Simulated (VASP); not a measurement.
## Core levels calculation, with input and output: Ti3AlC2 (part 2 of 4)

The same run, continued: Ti3AlC2 (36 atoms in the cell); Kohn-Sham DFT of a periodic cell, PBEsol, VASP PAW PBE potentials, recommended, no spin polarisation (VASP 6.6.1); cutoff 520 eV, 7×7×2 k-mesh, methfessel-paxton of 0.1 eV. The structure derives from an entry of the Crystallography Open Database.

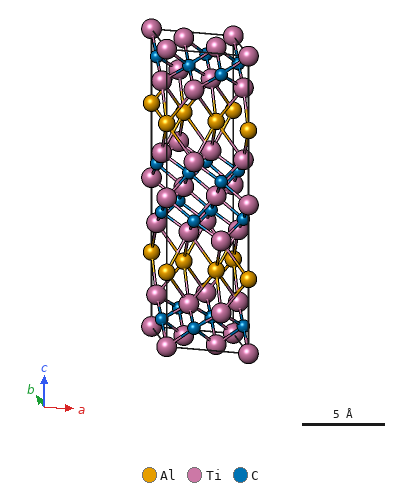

The structure as given in the input (ball-and-stick view of the cell of the calculation, seen slightly off an axis). An atom can appear more than once, as a periodic image.

Parts of OUTCAR, continued:
```
 the core state eigenenergies are
   1-  1s  -1516.0362  2s   -104.8679  2p    -66.8777
   2-  1s  -1496.8945  2s    -94.2023  2p    -55.6585
   3-  1s  -1496.8945  2s    -94.2023  2p    -55.6585
   4-  1s  -1496.8330  2s    -94.1559  2p    -55.6113
   5-  1s  -1496.8330  2s    -94.1560  2p    -55.6114
   6-  1s  -1496.8330  2s    -94.1560  2p    -55.6114
   7-  1s  -4854.4526  2s   -523.1642  2p   -430.4463
   8-  1s  -4854.4543  2s   -523.1661  2p   -430.4482
   9-  1s  -4854.4543  2s   -523.1661  2p   -430.4482
  10-  1s  -4854.4526  2s   -523.1642  2p   -430.4463
  11-  1s  -4854.4543  2s   -523.1661  2p   -430.4482
  12-  1s  -4854.4543  2s   -523.1661  2p   -430.4482
  13-  1s  -4854.3857  2s   -523.0051  2p   -430.2954
  14-  1s  -4854.3857  2s   -523.0051  2p   -430.2954
  15-  1s  -4854.3857  2s   -523.0051  2p   -430.2954
  16-  1s  -4854.3550  2s   -522.9795  2p   -430.2692
  17-  1s  -4854.3550  2s   -522.9795  2p   -430.2692
  18-  1s  -4854.3550  2s   -522.9795  2p   -430.2692
  19-  1s  -4854.3857  2s   -523.0051  2p   -430.2954
  20-  1s  -4854.3857  2s   -523.0051  2p   -430.2954
  21-  1s  -4854.3857  2s   -523.0051  2p   -430.2954
  22-  1s  -4854.3550  2s   -522.9795  2p   -430.2692
  23-  1s  -4854.3550  2s   -522.9795  2p   -430.2692
  24-  1s  -4854.3550  2s   -522.9795  2p   -430.2692
  25-  1s   -256.5753
  26-  1s   -256.5753
  27-  1s   -256.5753
  28-  1s   -256.5843
  29-  1s   -256.5843
  30-  1s   -256.5843
  31-  1s   -256.5753
  32-  1s   -256.5753
  33-  1s   -256.5753
  34-  1s   -256.5843
  35-  1s   -256.5843
  36-  1s   -256.5843

 E-fermi :   8.2710     XC(G=0): -11.8434     alpha+bet :-16.9166

 val. band max:        8.2646429510   @ k =   0.4286  -0.0000   0.0000
 cond. band min:       8.2772909238   @ k =   0.2857   0.2857   0.0000
 fundamental gap:      0.0126479728
 Fermi energy:         8.2709804933

 k-point     1 :       0.0000    0.0000    0.0000
  band No.  band energies     occupation
      1     -48.1642      2.00000
      2     -48.1642      2.00000
      3     -48.0975      2.00000
      4     -48.0975      2.00000
      5     -48.0963      2.00000
      6     -48.0963      2.00000
      7     -48.0861      2.00000
      8     -48.0860      2.00000
      9     -48.0637      2.00000
     10     -48.0637      2.00000
     11     -48.0390      2.00000
     12     -48.0390      2.00000
     13     -48.0390      2.00000
     14     -48.0390      2.00000
     15     -48.0202      2.00000
     16     -48.0202      2.00000
     17     -48.0202      2.00000
     18     -48.0202      2.00000
     19     -24.7586      2.00000
     20     -24.7575      2.00000
     21     -24.6446      2.00000
     22     -24.6446      2.00000
     23     -24.6444      2.00000
     24     -24.6444      2.00000
     25     -24.6425      2.00000
     26     -24.6425      2.00000
     27     -24.6423      2.00000
     28     -24.6423      2.00000
     29     -24.6175      2.00000
     30     -24.6173      2.00000
     31     -24.6154      2.00000
     32     -24.6153      2.00000
     33     -24.5276      2.00000
     34     -24.5250      2.00000
     35     -24.5149      2.00000
     36     -24.5149      2.00000
     37     -24.5146      2.00000
     38     -24.5146      2.00000
     39     -24.5001      2.00000
     40     -24.5001      2.00000
     41     -24.4998      2.00000
     42     -24.4998      2.00000
     43     -24.4925      2.00000
     44     -24.4922      2.00000
     45     -24.4885      2.00000
     46     -24.4882      2.00000
     47     -24.4096      2.00000
     48     -24.4096      2.00000
     49     -24.4085      2.00000
     50     -24.4085      2.00000
     51     -24.4008      2.00000
     52     -24.4008      2.00000
     53     -24.3997      2.00000
     54     -24.3997      2.00000
     55     -24.3676      2.00000
     56     -24.3675      2.00000
     57     -24.3662      2.00000
     58     -24.3660      2.00000
     59     -24.3373      2.00000
     60     -24.3373      2.00000
     61     -24.3373      2.00000
     62     -24.3373      2.00000
     63     -24.3365      2.00000
     64     -24.3350      2.00000
     65     -24.2659      2.00000
     66     -24.2659      2.00000
     67     -24.2658      2.00000
     68     -24.2658      2.00000
     69     -24.2447      2.00000
     70     -24.2447      2.00000
     71     -24.2446      2.00000
     72     -24.2446      2.00000
     73      -3.4693      2.00000
     74      -3.4395      2.00000
     75      -2.1245      2.00000
     76      -2.0290      2.00000
     77      -1.1562      2.00000
     78      -1.1562      2.00000
     79      -1.1561      2.00000
     80      -1.1561      2.00000
     81      -1.1463      2.00000
     82      -1.1463      2.00000
     83      -1.1462      2.00000
     84      -1.1462      2.00000
     85       0.3051      2.00000
     86       0.7247      2.00000
     87       2.6969      2.00000
     88       3.2509      2.00000
     89       3.9284      2.00000
     90       3.9336      2.00000
     91       3.9378      2.00000
     92       3.9409      2.00000
     93       4.5468      2.00000
     94       4.5468      2.00000
     95       4.5648      2.00000
     96       4.5648      2.00000
     97       4.6280      2.00000
     98       4.6280      2.00000
     99       4.6347      2.00000
    100       4.6347      2.00000
    101       4.7166      2.00000
    102       4.9640      2.00000
    103       5.0005      2.00000
    104       5.0283      2.00000
    105       5.0320      2.00000
    106       5.3704      2.00000
    107       5.4908      2.00000
    108       5.4908      2.00000
    109       5.5421      2.00000
    110       5.5421      2.00000
    111       5.6658      2.00000
    112       5.6989      2.00000
    113       5.6989      2.00000
    114       5.7093      2.00000
    115       5.7093      2.00000
    116       5.7213      2.00000
    117       5.7213      2.00000
    118       5.7232      2.00000
    119       5.7232      2.00000
    120       5.9595      2.00000
    121       5.9909      2.00000
    122       6.0076      2.00000
    123       6.4048      2.00000
    124       6.5852      2.00000
    125       6.5852      2.00000
    126       6.8450      2.00000
    127       6.8450      2.00000
    128       6.8994      2.00000
    129       6.8994      2.00000
    130       6.9044      2.00000
    131       6.9044      2.00000
    132       6.9620      2.00000
    133       6.9620      2.00000
    134       7.0925      2.00000
    135       7.0925      2.00000
    136       7.1197      2.00000
    137       7.3336      2.00000
    138       7.4612      2.00000
    139       7.4934      2.00000
    140       7.5097      2.00000
    141       8.5466     -0.00068
    142       8.5466     -0.00068
    143       8.5731     -0.00017
    144       8.5731     -0.00017
    145       8.7036     -0.00000
    146       8.8529     -0.00000
    147       8.9946     -0.00000
    148       8.9946     -0.00000
    149       9.0046     -0.00000
    150       9.0046     -0.00000
    151       9.9380     -0.00000
    152       9.9498     -0.00000
    153       9.9498     -0.00000

 k-point     2 :       0.1429    0.0000    0.0000
  band No.  band energies     occupation
      1     -48.1604      2.00000
      2     -48.1604      2.00000
      3     -48.0996      2.00000
      4     -48.0996      2.00000
      5     -48.0982      2.00000
      6     -48.0982      2.00000
      7     -48.0832      2.00000
      8     -48.0832      2.00000
      9     -48.0612      2.00000
     10     -48.0612      2.00000
     11     -48.0405      2.00000
     12     -48.0404      2.00000
     13     -48.0400      2.00000
     14     -48.0400      2.00000
     15     -48.0218      2.00000
     16     -48.0217      2.00000
     17     -48.0213      2.00000
     18     -48.0213      2.00000
     19     -24.7499      2.00000
     20     -24.7488      2.00000
     21     -24.6919      2.00000
     22     -24.6917      2.00000
     23     -24.6782      2.00000
     24     -24.6780      2.00000
     25     -24.6374      2.00000
     26     -24.6372      2.00000
     27     -24.6352      2.00000
     28     -24.6350      2.00000
     29     -24.5948      2.00000
     30     -24.5945      2.00000
     31     -24.5907      2.00000
     32     -24.5904      2.00000
     33     -24.5390      2.00000
     34     -24.5387      2.00000
     35     -24.5351      2.00000
     36     -24.5347      2.00000
     37     -24.5291      2.00000
     38     -24.5267      2.00000
     39     -24.4822      2.00000
     40     -24.4821      2.00000
     41     -24.4779      2.00000
     42     -24.4776      2.00000
     43     -24.4511      2.00000
     44     -24.4506      2.00000
     45     -24.4480      2.00000
     46     -24.4475      2.00000
     47     -24.4161      2.00000
     48     -24.4151      2.00000
     49     -24.4147      2.00000
     50     -24.4138      2.00000
     51     -24.4022      2.00000
     52     -24.4011      2.00000
     53     -24.3930      2.00000
     54     -24.3923      2.00000
     55     -24.3571      2.00000
     56     -24.3569      2.00000
     57     -24.3563      2.00000
     58     -24.3562      2.00000
     59     -24.3539      2.00000
     60     -24.3536      2.00000
     61     -24.3485      2.00000
     62     -24.3480      2.00000
     63     -24.3395      2.00000
     64     -24.3386      2.00000
     65     -24.2849      2.00000
     66     -24.2848      2.00000
     67     -24.2718      2.00000
     68     -24.2717      2.00000
     69     -24.2640      2.00000
     70     -24.2640      2.00000
     71     -24.2493      2.00000
     72     -24.2493      2.00000
     73      -3.3530      2.00000
     74      -3.3251      2.00000
     75      -2.0586      2.00000
     76      -1.9745      2.00000
     77      -1.2886      2.00000
     78      -1.2881      2.00000
     79      -1.2370      2.00000
     80      -1.2366      2.00000
     81      -1.1891      2.00000
     82      -1.1886      2.00000
     83      -1.0954      2.00000
     84      -1.0948      2.00000
     85       0.4256      2.00000
     86       0.8312      2.00000
     87       2.8503      2.00000
     88       3.3744      2.00000
     89       3.6397      2.00000
     90       3.6711      2.00000
     91       3.8013      2.00000
     92       3.8186      2.00000
     93       4.2388      2.00000
     94       4.4595      2.00000
     95       4.4959      2.00000
     96       4.5350      2.00000
     97       4.5747      2.00000
     98       4.6378      2.00000
     99       4.8015      2.00000
    100       4.9013      2.00000
    101       4.9112      2.00000
    102       4.9758      2.00000
    103       5.0360      2.00000
    104       5.1490      2.00000
    105       5.1629      2.00000
    106       5.1656      2.00000
    107       5.2927      2.00000
    108       5.3954      2.00000
    109       5.4147      2.00000
    110       5.4343      2.00000
    111       5.5636      2.00000
    112       5.6241      2.00000
    113       5.6554      2.00000
    114       5.6742      2.00000
    115       5.6841      2.00000
    116       5.7148      2.00000
    117       5.7520      2.00000
    118       5.7584      2.00000
    119       5.7613      2.00000
    120       5.7700      2.00000
    121       5.8819      2.00000
    122       5.8920      2.00000
    123       6.1881      2.00000
    124       6.2492      2.00000
    125       6.5714      2.00000
    126       6.6180      2.00000
    127       6.8188      2.00000
    128       6.8348      2.00000
    129       6.8634      2.00000
    130       6.8794      2.00000
    131       7.0496      2.00000
    132       7.1392      2.00000
    133       7.3138      2.00000
    134       7.4224      2.00000
    135       7.4320      2.00000
    136       7.4378      2.00000
    137       7.4900      2.00000
    138       7.5924      2.00000
    139       7.5991      2.00000
    140       7.8293      2.00000
    141       8.2852      0.76282
    142       8.5455     -0.00072
    143       8.5768     -0.00013
    144       8.6946     -0.00000
    145       8.7971     -0.00000
    146       8.8151     -0.00000
    147       8.8272     -0.00000
    148       8.9040     -0.00000
    149       9.0743     -0.00000
    150       9.1013     -0.00000
    151       9.6256     -0.00000
    152       9.7509     -0.00000
    153       9.7603     -0.00000

 k-point     3 :       0.2857    0.0000    0.0000
  band No.  band energies     occupation
      1     -48.1500      2.00000
      2     -48.1499      2.00000
      3     -48.1072      2.00000
      4     -48.1072      2.00000
      5     -48.1018      2.00000
      6     -48.1018      2.00000
      7     -48.0753      2.00000
      8     -48.0753      2.00000
      9     -48.0544      2.00000
     10     -48.0543      2.00000
     11     -48.0454      2.00000
     12     -48.0454      2.00000
     13     -48.0421      2.00000
     14     -48.0420      2.00000
     15     -48.0268      2.00000
     16     -48.0267      2.00000
     17     -48.0234      2.00000
     18     -48.0234      2.00000
     19     -24.7305      2.00000
     20     -24.7303      2.00000
     21     -24.7259      2.00000
     22     -24.7250      2.00000
     23     -24.6772      2.00000
     24     -24.6769      2.00000
     25     -24.6664      2.00000
     26     -24.6662      2.00000
     27     -24.6525      2.00000
     28     -24.6523      2.00000
     29     -24.5963      2.00000
     30     -24.5961      2.00000
     31     -24.5529      2.00000
     32     -24.5523      2.00000
     33     -24.5422      2.00000
     34     -24.5404      2.00000
     35     -24.5379      2.00000
     36     -24.5375      2.00000
     37     -24.5086      2.00000
     38     -24.5079      2.00000
     39     -24.4557      2.00000
     40     -24.4554      2.00000
     41     -24.4365      2.00000
     42     -24.4357      2.00000
     43     -24.4279      2.00000
     44     -24.4272      2.00000
     45     -24.4243      2.00000
     46     -24.4233      2.00000
     47     -24.4155      2.00000
     48     -24.4152      2.00000
     49     -24.4046      2.00000
     50     -24.4037      2.00000
     51     -24.3984      2.00000
     52     -24.3980      2.00000
     53     -24.3899      2.00000
     54     -24.3892      2.00000
     55     -24.3807      2.00000
     56     -24.3803      2.00000
     57     -24.3533      2.00000
     58     -24.3531      2.00000
     59     -24.3503      2.00000
     60     -24.3498      2.00000
     61     -24.3413      2.00000
     62     -24.3411      2.00000
     63     -24.3399      2.00000
     64     -24.3395      2.00000
     65     -24.3324      2.00000
     66     -24.3321      2.00000
     67     -24.3045      2.00000
     68     -24.3042      2.00000
     69     -24.2839      2.00000
     70     -24.2838      2.00000
     71     -24.2643      2.00000
     72     -24.2642      2.00000
     73      -3.0226      2.00000
     74      -3.0005      2.00000
     75      -1.8881      2.00000
     76      -1.8321      2.00000
     77      -1.4843      2.00000
     78      -1.4822      2.00000
     79      -1.4662      2.00000
     80      -1.4649      2.00000
     81      -1.3474      2.00000
     82      -1.3454      2.00000
     83      -1.0708      2.00000
     84      -1.0688      2.00000
     85       0.7775      2.00000
     86       1.1615      2.00000
     87       3.1962      2.00000
     88       3.2329      2.00000
     89       3.2712      2.00000
     90       3.2830      2.00000
     91       3.5089      2.00000
     92       3.7200      2.00000
     93       3.8803      2.00000
     94       3.9717      2.00000
     95       4.2921      2.00000
     96       4.4221      2.00000
     97       4.4526      2.00000
     98       4.4865      2.00000
     99       4.6945      2.00000
    100       4.8511      2.00000
    101       5.0771      2.00000
    102       5.1255      2.00000
    103       5.2406      2.00000
    104       5.2799      2.00000
    105       5.3001      2.00000
    106       5.3359      2.00000
    107       5.3514      2.00000
    108       5.3971      2.00000
    109       5.4133      2.00000
    110       5.4153      2.00000
    111       5.4991      2.00000
    112       5.4994      2.00000
    113       5.5166      2.00000
    114       5.6616      2.00000
    115       5.7223      2.00000
    116       5.7592      2.00000
    117       5.7637      2.00000
    118       5.7887      2.00000
    119       5.7939      2.00000
    120       5.8164      2.00000
    121       5.8313      2.00000
    122       5.9730      2.00000
    123       5.9769      2.00000
    124       5.9895      2.00000
    125       6.0508      2.00000
    126       6.3208      2.00000
    127       6.5429      2.00000
    128       6.6953      2.00000
    129       6.8587      2.00000
    130       7.1120      2.00000
    131       7.2677      2.00000
    132       7.3156      2.00000
    133       7.3396      2.00000
    134       7.4403      2.00000
    135       7.4999      2.00000
    136       7.5146      2.00000
    137       7.5850      2.00000
    138       7.8251      2.00000
    139       8.1198      2.05422
    140       8.2269      1.67166
    141       8.3611     -0.02325
    142       8.3648     -0.03507
    143       8.4347     -0.04271
    144       8.6459     -0.00000
    145       8.7425     -0.00000
    146       8.7887     -0.00000
    147       8.9308     -0.00000
    148       9.0501     -0.00000
    149       9.2363     -0.00000
    150       9.2577     -0.00000
    151       9.4104     -0.00000
    152       9.6346     -0.00000
    153       9.7137     -0.00000

 k-point     4 :       0.4286   -0.0000    0.0000
  band No.  band energies     occupation
      1     -48.1354      2.00000
      2     -48.1354      2.00000
      3     -48.1200      2.00000
      4     -48.1200      2.00000
      5     -48.1043      2.00000
      6     -48.1043      2.00000
      7     -48.0646      2.00000
      8     -48.0646      2.00000
      9     -48.0539      2.00000
     10     -48.0538      2.00000
     11     -48.0449      2.00000
     12     -48.0448      2.00000
     13     -48.0436      2.00000
     14     -48.0436      2.00000
     15     -48.0350      2.00000
     16     -48.0349      2.00000
     17     -48.0250      2.00000
     18     -48.0249      2.00000
     19     -24.7516      2.00000
     20     -24.7514      2.00000
     21     -24.6941      2.00000
     22     -24.6935      2.00000
     23     -24.6853      2.00000
     24     -24.6850      2.00000
     25     -24.6669      2.00000
     26     -24.6666      2.00000
     27     -24.6393      2.00000
     28     -24.6388      2.00000
     29     -24.6122      2.00000
     30     -24.6118      2.00000
     31     -24.5831      2.00000
     32     -24.5821      2.00000
     33     -24.5160      2.00000
     34     -24.5153      2.00000
     35     -24.4971      2.00000
     36     -24.4968      2.00000
     37     -24.4719      2.00000
     38     -24.4706      2.00000
     39     -24.4586      2.00000
     40     -24.4580      2.00000
     41     -24.4558      2.00000
     42     -24.4551      2.00000
     43     -24.4403      2.00000
     44     -24.4399      2.00000
     45     -24.4358      2.00000
     46     -24.4354      2.00000
     47     -24.4230      2.00000
     48     -24.4217      2.00000
     49     -24.4090      2.00000
     50     -24.4080      2.00000
     51     -24.3993      2.00000
     52     -24.3988      2.00000
```

Time and hardware: the VASP run behind this (36 atoms in its input) took 7.9 min of wall time on 8 MPI ranks of Intel Xeon Platinum 8488C (Sapphire Rapids). The command was `mpirun -np 8 vasp_std > vasp.out`. The host was shared, so the time is rough.
